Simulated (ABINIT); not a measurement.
## Single-point calculation of Al

- system: Al (P-1, 2 atoms in the cell)
- method: Kohn-Sham DFT of a periodic cell, PBE, JTH PAW PBE v2.0, no spin polarisation (ABINIT 10.8.3)

The structure derives from an entry of the Crystallography Open Database.

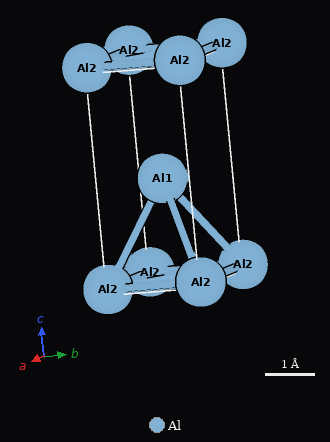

**Figure 1.** The structure as given in the input (ball-and-stick view of the cell of the calculation, seen slightly off an axis; atoms are numbered from 1 in the order of the input). An atom can appear more than once, as a periodic image.

**Results in brief**

```json
{"quantity": "outcome", "value": "converged"}
{"quantity": "space group (tolerance 0.01 Å)", "value": "P-1 (2)"}
{"quantity": "electrons treated", "value": "6"}
{"quantity": "free energy", "value": "−114.4236 eV"}
{"quantity": "Fermi energy", "value": "8.763 eV"}
{"quantity": "gap on the k-point mesh", "value": "none (metallic)"}
{"quantity": "pressure", "value": "1.86 GPa"}
{"quantity": "largest force (length of the vector)", "value": "1.287 eV/Å"}
{"quantity": "hardware", "value": "1 thread of Arm Neoverse V1, 24 GiB of memory available, shared host"}
{"quantity": "wall time", "value": "32 s"}
{"quantity": "peak memory", "value": "0.14 GiB"}
```

**Input file**
```
# Pseudopotentials
pp_dirpath "./"
pseudos "Al.GGA_PBE-JTH.xml"

# Structure
structure "poscar:POSCAR"
natom 2
chkprim 0
chksymtnons 0
tolsym 1.0e-6

# Plane-wave basis
ecut 15.0
pawecutdg 30.0
pawxcdev 0

# k points
kptopt 1
ngkpt 11 11 6
nshiftk 1
shiftk 0.0 0.0 0.0

# Exchange and correlation
ixc 11

# Bands and occupations
nband 7
occopt 3
tsmear 0.05 eV

# SCF cycle
nstep 100
tolvrs 1.0e-9

# Output
iomode 3
prtwf 0
prteig 0
prtebands 0
enunit 2
prtden 1
prtvha 1
prtvclmb 1
prtpot 1
```

**File POSCAR**
```
Al
1.0
    0.0000000000     -2.0239800000     -2.0239800000
   -2.0239800000      0.0000000000     -2.0239800000
    2.0239800000      2.0239800000     -4.0479600000
Al
2
Direct
    0.5272651700      0.4928495500      0.4746261800  Al
    0.9727348300      0.0071504500      0.0253738200  Al
```

Command:
```bash
abinit run.abi > log 2>&1
```

**Log**
```
.Version 10.8.3 of ABINIT
 Symmetries : space group P-1 (#  2); Bravais aP (primitive triclinic)
================================================================================
 Values of the parameters that define the memory need of the present run
     intxc =       0    ionmov =       0      iscf =      17    lmnmax =       8
     lnmax =       4     mgfft =      36  mpssoang =       2    mqgrid =    3001
     natom =       2  nloc_mem =       2    nspden =       1   nspinor =       1
    nsppol =       1      nsym =       2    n1xccc =       1    ntypat =       1
    occopt =       3   xclevel =       2
       mpw =         636          nfft =       14400          nkpt =         364
 PAW method is used; the additional fine FFT grid is defined by:
   mgfftf=        48    nfftf =     43200
================================================================================
================================================================================

--------------------------------------------------------------------------------
------------- Echo of variables that govern the present computation ------------
--------------------------------------------------------------------------------
 -outvars: echo values of preprocessed input variables --------
            acell      1.0000000000E+00  1.0000000000E+00  1.0000000000E+00 Bohr
              amu      2.69815390E+01
          chkprim           0
      chksymtnons           0
             ecut      1.50000000E+01 Hartree
           enunit           2
                       outvar_i_n : Printing only first  50 k-points.
              ixc          11
                       outvar_i_n : Printing only first  50 k-points.
         kptrlatt       11    0    0      0   11    0      0    0    6
          kptrlen      5.62123782E+01
            natom           2
            nband           7
            ngfft          20      20      36
          ngfftdg          30      30      48
             nkpt         364
            nstep         100
             nsym           2
           ntypat           1
                       prtocc : prtvol=0, do not print more k-points.
           occopt           3
        pawecutdg      3.00000000E+01 Hartree
         pawxcdev           0
        prtebands           0
           prteig           0
           prtpot           1
         prtvclmb           1
           prtvha           1
            prtwf           0
            rprim      0.0000000000E+00 -3.8247678843E+00 -3.8247678843E+00
                      -3.8247678843E+00  0.0000000000E+00 -3.8247678843E+00
                       3.8247678843E+00  3.8247678843E+00 -7.6495357686E+00
          spgroup           2
           tolsym      1.00000000E-06
           tolvrs      1.00000000E-09
           tsmear      1.83746611E-03 Hartree
            typat      1  1
           useylm           1
                       outvars : Printing only first  50 k-points.
           xangst     -3.6883736413E-02 -1.0654026298E-01 -3.9859595826E+00
                       3.6883736413E-02 -1.9174397370E+00 -2.0859804174E+00
            xcart     -6.9700160320E-02 -2.0133191841E-01 -7.5323719600E+00
                       6.9700160320E-02 -3.6234359659E+00 -3.9419316929E+00
             xred      5.2726517000E-01  4.9284955000E-01  4.7462618000E-01
                       9.7273483000E-01  7.1504500000E-03  2.5373820000E-02
            znucl       13.00000

================================================================================

 chkinp: Checking input parameters for consistency.

================================================================================
== DATASET  1 ==================================================================

--- !DatasetInfo
iteration_state: {dtset: 1, }
dimensions: {natom: 2, nkpt: 364, mband: 7, nsppol: 1, nspinor: 1, nspden: 1, mpw: 636, }
cutoff_energies: {ecut:  15.0, pawecutdg:  30.0, }
electrons: {nelect:   6.00000000E+00, charge:   0.00000000E+00, occopt:   3.00000000E+00, tsmear:   1.83746611E-03, }
meta: {optdriver: 0, ionmov: 0, optcell: 0, iscf: 17, paral_kgb: 0, }
...

 Exchange-correlation functional for the present dataset will be:
  GGA: Perdew-Burke-Ernzerhof functional - ixc=11
  J.P.Perdew, K.Burke, M.Ernzerhof, PRL 77, 3865 (1996)

 Real(R)+Recip(G) space primitive vectors, cartesian coordinates (Bohr,Bohr^-1):
 R(1)=  0.0000000 -3.8247679 -3.8247679  G(1)=  0.0653634 -0.1960903 -0.0653634
 R(2)= -3.8247679  0.0000000 -3.8247679  G(2)= -0.1960903  0.0653634 -0.0653634
 R(3)=  3.8247679  3.8247679 -7.6495358  G(3)=  0.0653634  0.0653634 -0.0653634
 Unit cell volume ucvol=  2.2380781E+02 bohr^3
 Angles (23,13,12)=  7.32213451E+01  7.32213451E+01  6.00000000E+01 degrees

 Coarse grid specifications (used for wave-functions):

 getcut: wavevector=  0.0000  0.0000  0.0000  ngfft=  20  20  36
         ecut(hartree)=     15.000   => boxcut(ratio)=   2.12080

 Fine grid specifications (used for densities):

 getcut: wavevector=  0.0000  0.0000  0.0000  ngfft=  30  30  48
         ecut(hartree)=     30.000   => boxcut(ratio)=   2.07795

--- Pseudopotential description ------------------------------------------------
- pspini: atom type   1  psp file is ./Al.GGA_PBE-JTH.xml
 Pseudopotential format is: paw10
 basis_size (lnmax)=  4 (lmn_size=  8), orbitals=   0   0   1   1
 Spheres core radius: rc_sph= 1.90363307
 Shapefunction is SIN type: shapef(r)=[sin(pi*r/rshp)/(pi*r/rshp)]**2
 Radius for shape functions =  1.60786206
 Compensation charge density is not taken into account in XC energy/potential

  -4.38254845E+01                                ecore*ucvol(ha*bohr**3)
--------------------------------------------------------------------------------

================================================================================

--- !BeginCycle
iteration_state: {dtset: 1, }
solver: {iscf: 17, nstep: 100, nline: 4, wfoptalg: 10, }
tolerances: {tolvrs: 1.00E-09, }
...

     iter   Etot(hartree)      deltaE(h)  residm     nres2
 ETOT  1  -4.1951332624300    -4.195E+00 1.550E-01 6.189E-01
 ETOT  2  -4.2054029334082    -1.027E-02 1.747E-02 8.859E-02
 ETOT  3  -4.2050035341604     3.994E-04 8.100E-04 2.042E-03
 ETOT  4  -4.2049888329149     1.470E-05 6.098E-04 8.852E-05
 ETOT  5  -4.2049885602548     2.727E-07 3.640E-04 3.560E-06
 ETOT  6  -4.2049885580167     2.238E-09 1.175E-04 1.783E-07
 ETOT  7  -4.2049885588662    -8.495E-10 8.691E-05 8.079E-09
 ETOT  8  -4.2049885588326     3.356E-11 5.268E-05 1.770E-09
 ETOT  9  -4.2049885588287     3.897E-12 5.279E-05 1.962E-11

 At SCF step    9       nres2   =  1.96E-11 < tolvrs=  1.00E-09 =>converged.

 Cartesian components of stress tensor (hartree/bohr^3)
  sigma(1 1)= -3.58155484E-05  sigma(3 2)=  4.93066248E-05
  sigma(2 2)= -5.96944505E-05  sigma(3 1)=  1.54459539E-05
  sigma(3 3)= -9.38799550E-05  sigma(2 1)= -3.27137645E-05

--- !ResultsGS
iteration_state: {dtset: 1, }
comment   : Summary of ground state results
lattice_vectors:
- [  0.0000000,  -3.8247679,  -3.8247679, ]
- [ -3.8247679,   0.0000000,  -3.8247679, ]
- [  3.8247679,   3.8247679,  -7.6495358, ]
lattice_lengths: [   5.40904,    5.40904,    9.36873, ]
lattice_angles: [ 73.221,  73.221,  60.000, ] # degrees, (23, 13, 12)
lattice_volume:   2.2380781E+02
convergence: {deltae:  3.897E-12, res2:  1.962E-11, residm:  5.279E-05, diffor: null, }
etotal    :  -4.20498856E+00
entropy   :   0.00000000E+00
fermie    :   3.22027153E-01
cartesian_stress_tensor: # hartree/bohr^3
- [ -3.58155484E-05,  -3.27137645E-05,   1.54459539E-05, ]
- [ -3.27137645E-05,  -5.96944505E-05,   4.93066248E-05, ]
- [  1.54459539E-05,   4.93066248E-05,  -9.38799550E-05, ]
pressure_GPa:   1.8573E+00
xred      :
- [  5.2727E-01,   4.9285E-01,   4.7463E-01, Al]
- [  9.7273E-01,   7.1504E-03,   2.5374E-02, Al]
cartesian_forces: # hartree/bohr
- [  1.28413726E-02,   1.60861006E-02,  -1.42314707E-02, ]
- [ -1.28413726E-02,  -1.60861006E-02,   1.42314707E-02, ]
force_length_stats: {min:   2.50239533E-02, max:   2.50239533E-02, mean:   2.50239533E-02, }
...

 Integrated electronic density in atomic spheres:
 ------------------------------------------------
 Atom  Sphere_radius  Integrated_density
    1        1.90363          0.75471836
    2        1.90363          0.75471836

================================================================================

 ----iterations are completed or convergence reached----

 Mean square residual over all n,k,spin=   81.068E-09; max=  52.793E-06
 reduced coordinates (array xred) for    2 atoms
       0.527265170000      0.492849550000      0.474626180000
       0.972734830000      0.007150450000      0.025373820000
 rms dE/dt=  1.2683E-01; max dE/dt=  2.1951E-01; dE/dt below (all hartree)
    1       0.007093528852     -0.005316802703     -0.219505014625
    2      -0.007093528852      0.005316802703      0.219505014625

 cartesian coordinates (angstrom) at end:
    1     -0.03688373641260    -0.10654026298020    -3.98595958257840
    2      0.03688373641260    -1.91743973701980    -2.08598041742160

 cartesian forces (hartree/bohr) at end:
    1      0.01284137257531     0.01608610060315    -0.01423147071023
    2     -0.01284137257531    -0.01608610060315     0.01423147071023
 frms,max,avg= 1.4447586E-02 1.6086101E-02   0.000E+00  0.000E+00  0.000E+00 h/b

 cartesian forces (eV/Angstrom) at end:
    1      0.66032992750403     0.82718055120722    -0.73181164764528
    2     -0.66032992750403    -0.82718055120722     0.73181164764528
 frms,max,avg= 7.4292475E-01 8.2718055E-01   0.000E+00  0.000E+00  0.000E+00 e/A
 length scales=  1.000000000000  1.000000000000  1.000000000000 bohr
              =  0.529177210544  0.529177210544  0.529177210544 angstroms
 Fermi (or HOMO) energy (hartree) =   0.32203   Average Vxc (hartree)=  -0.36238
 Eigenvalues (hartree) for nkpt= 364  k points:
 kpt#   1, nband=  7, wtk=  0.00138, kpt=  0.0000  0.0000  0.0000 (reduced coord)
  -0.08960    0.15773    0.16106    0.72079    0.72567    0.73417    0.73661
      occupation numbers for kpt#   1
   2.00000    2.00000    2.00000    0.00000    0.00000    0.00000    0.00000
 prteigrs : prtvol=0 or 1, do not print more k-points.

 Fermi (or HOMO) energy (eV) =   8.76281   Average Vxc (eV)=  -9.86094
 Eigenvalues (   eV  ) for nkpt= 364  k points:
 kpt#   1, nband=  7, wtk=  0.00138, kpt=  0.0000  0.0000  0.0000 (reduced coord)
  -2.43818    4.29209    4.38274   19.61376   19.74655   19.97767   20.04409
 prteigrs : prtvol=0 or 1, do not print more k-points.

--- !EnergyTerms
iteration_state     : {dtset: 1, }
comment             : Components of total free energy in Hartree
kinetic             :  1.66566199520775E+00
hartree             :  3.84796188148005E-02
xc                  : -2.14522454943109E+00
Ewald energy        : -5.34781070904629E+00
psp_core            : -1.95817491396589E-01
local_psp           :  4.68816613190889E-01
PAW spherical_terms :  1.31110790074069E+00
internal            : -4.20478662191985E+00
'-kT*entropy'       : -2.01169891032483E-04
total_energy        : -4.20498779181088E+00
total_energy_eV     : -1.14423546962601E+02
...

--- !EnergyTermsDC
iteration_state     : {dtset: 1, }
comment             : '"Double-counting" decomposition of free energy'
band_energy         :  9.50139848037049E-01
Ewald energy        : -5.34781070904629E+00
psp_core            : -1.95817491396589E-01
xc_dc               :  2.66723614217690E-02
PAW spherical_terms :  3.62028602046361E-01
internal            : -4.20478738893770E+00
'-kT*entropy'       : -2.01169891032483E-04
total_energy_dc     : -4.20498855882874E+00
total_energy_dc_eV  : -1.14423567834220E+02
...

--- !EnergyTermsWithPAWCore
iteration_state     : {dtset: 1, }
comment             : 'Components of total free energy, including PAW core contributions'
Total energy        : -4.85639311717969E+02
Total energy DC     : -4.85639312484987E+02
Total energy (eV)   : -1.32149188873900E+04
Total energy DC (eV): -1.32149189082616E+04
...

 Cartesian components of stress tensor (hartree/bohr^3)
  sigma(1 1)= -3.58155484E-05  sigma(3 2)=  4.93066248E-05
  sigma(2 2)= -5.96944505E-05  sigma(3 1)=  1.54459539E-05
  sigma(3 3)= -9.38799550E-05  sigma(2 1)= -3.27137645E-05

-Cartesian components of stress tensor (GPa)         [Pressure=  1.8573E+00 GPa]
- sigma(1 1)= -1.05372981E+00  sigma(3 2)=  1.45065098E+00
- sigma(2 2)= -1.75627137E+00  sigma(3 1)=  4.54435654E-01
- sigma(3 3)= -2.76204363E+00  sigma(2 1)= -9.62472179E-01

== END DATASET(S) ==============================================================
================================================================================

 -outvars: echo values of variables after computation  --------
            acell      1.0000000000E+00  1.0000000000E+00  1.0000000000E+00 Bohr
           etotal     -4.2049885588E+00
            fcart      1.2841372575E-02  1.6086100603E-02 -1.4231470710E-02
                      -1.2841372575E-02 -1.6086100603E-02  1.4231470710E-02
            rprim      0.0000000000E+00 -3.8247678843E+00 -3.8247678843E+00
                      -3.8247678843E+00  0.0000000000E+00 -3.8247678843E+00
                       3.8247678843E+00  3.8247678843E+00 -7.6495357686E+00
           strten     -3.5815548408E-05 -5.9694450473E-05 -9.3879954983E-05
                       4.9306624780E-05  1.5445953937E-05 -3.2713764450E-05
           xangst     -3.6883736413E-02 -1.0654026298E-01 -3.9859595826E+00
                       3.6883736413E-02 -1.9174397370E+00 -2.0859804174E+00
             xred      5.2726517000E-01  4.9284955000E-01  4.7462618000E-01
                       9.7273483000E-01  7.1504500000E-03  2.5373820000E-02
 Calculation completed.
```

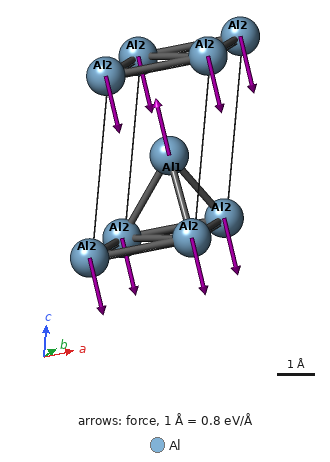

**Figure 2.** Forces on the atoms as pink arrows (ball-and-stick view of the cell of the calculation, seen slightly off an axis; atoms are numbered from 1 in the order of the input). The largest act on Al1, Al2 (1.29 eV/Å). The geometry is not a stationary point of this energy.
